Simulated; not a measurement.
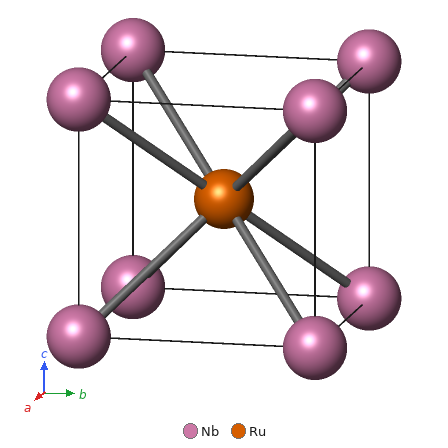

System: NbRu, space group Pm-3m (No. 221). The picture shows the cell.

Starting cell:
```
CELL_PARAMETERS angstrom
3.18400 0.00000 0.00000
0.00000 3.18400 0.00000
0.00000 0.00000 3.18400
ATOMIC_POSITIONS crystal
Nb 0.00000 0.00000 0.00000
Ru 0.50000 0.50000 0.50000
```

Computed with an electronic-structure code: all atoms of one element of a crystal moved along a line, all else fixed, by plane-wave density functional theory with PAW datasets, free energies less that of the undisturbed cell; scalar-relativistic. Level: r2SCAN, no spin polarisation.

| setting | value |
| --- | --- |
| wave cutoff | 500 eV |
| k mesh | 16×16×16 |
| occupations | Gaussian |
| smearing width | 0.15 eV |
| k shift | (0, 0, 0) (mesh steps) |
| start | as given |
| moved element | Ru |
| direction | (−0.5774, −0.5774, −0.5774) (Cartesian unit vector) |

The points at displacement −0.225, −0.075, 0.15 and 0.3 follow from computed ones by symmetry.

What does the calculation give for the energy change against displacement? The displacement takes the values −0.3000, −0.2250, −0.1500, −0.0750, 0.0000, 0.0750, 0.1500, 0.2250, 0.2625, 0.3000 Å.

The energy rises on both sides of the starting structure, which is therefore the lowest of these points. The energy change is 0.1568 eV/cell at displacement −0.3000 Å and 0.1568 eV/cell at 0.3000 Å; the lowest computed point is at displacement 0.0000 Å (0.0000 eV/cell). The harmonic force constant k (E = k x²/2 near the start) is 2.18 eV/Å².

```tsv
displacement (Å)	energy change (eV/cell)
-0.3000	0.1568
-0.2250	0.0746
-0.1500	0.0285
-0.0750	0.0064
0.0000	0.0000
0.0750	0.0064
0.1500	0.0285
0.2250	0.0746
0.2625	0.1104
0.3000	0.1568
```

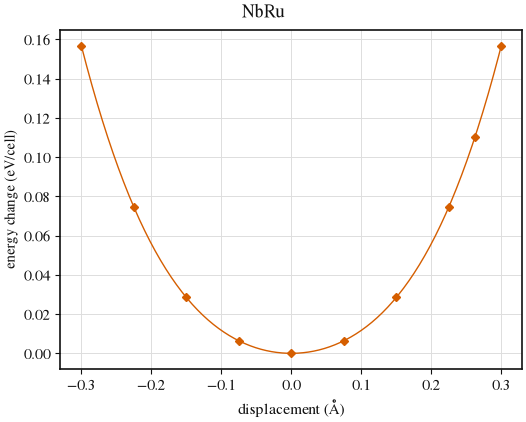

Caveats: reference crystal is not relaxed.

Run times: 6 of the runs behind this (r2SCAN single point; inputs of 2 atoms) took 14 to 79 s of wall time each (median 54 s), on one thread of Arm Neoverse V1. Launch command: `dft run input.yaml --threads 1 --pin off --max-ram 2560MiB --backend cpu --events-out ev --progress --plain --runs-dir out`. The hosts were shared, and the program was a development build.
